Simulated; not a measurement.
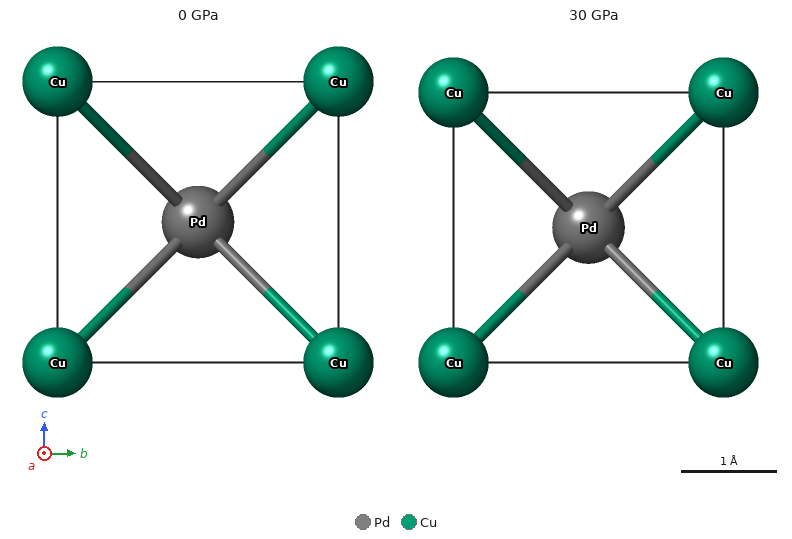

Crystalline CuPd (set up in Pm-3m), relaxed (cell and atoms) at several target pressures. The picture shows the first and the last member. Style: ball-and-stick. Shown: the cell of the calculation, along the a axis.

Computed with an electronic-structure code: PBEsol, built-in PAW. (plane-wave cutoff 420 eV; k-point mesh 9 × 9 × 9; occupations fermi-dirac; smearing width 0.05 eV; no spin polarisation; cell and atoms relaxed; force threshold 0.01 eV/Å)

| pressure (GPa) | volume (Å³/atom) | a (Å) |
| --- | --- | --- |
| 0 | 12.990 | 2.962 |
| 2 | 12.857 | 2.952 |
| 5 | 12.666 | 2.937 |
| 10 | ? | ? |
| 20 | 11.915 | 2.878 |
| 30 | 11.528 | 2.846 |

### One row is withheld. What does the calculation give there?

Murnaghan's form V = V₀(1 + B′P/B₀)^(−1/B′), with V₀ = 12.990 Å³ from the row at zero pressure, fits the other rows with B₀ = 188 GPa and B′ = 4.68 (largest miss 0.002 Å³). At 10 GPa it gives 12.990 × (1 + 4.68 × 10/188)^(−1/4.68) = 12.387 Å³ per atom. The calculation gives 12.384 Å³/atom (a = 2.915 Å). The estimate is 0.003 Å³/atom too high. From the first member to the last: Cu–Pd 2.565 → 2.465 Å.

The whole series:

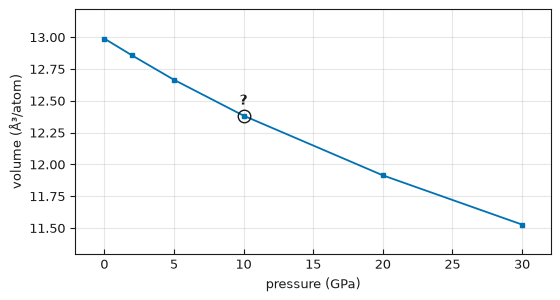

Each member starts from this one structure; whether another phase lies lower wasn't checked.

Time and hardware: 6 timed runs behind this (PBEsol cell relaxation; inputs of 2 atoms) took 2.4 to 6.2 s of wall time each (median 3.8 s), on 2 threads of Arm Neoverse V1. Launch command: `dft run input.yaml --threads 2 --pin off --max-ram 5632MiB --backend cpu --events-out ev --progress --plain --runs-dir out`. The hosts were shared, and the program was a development build.
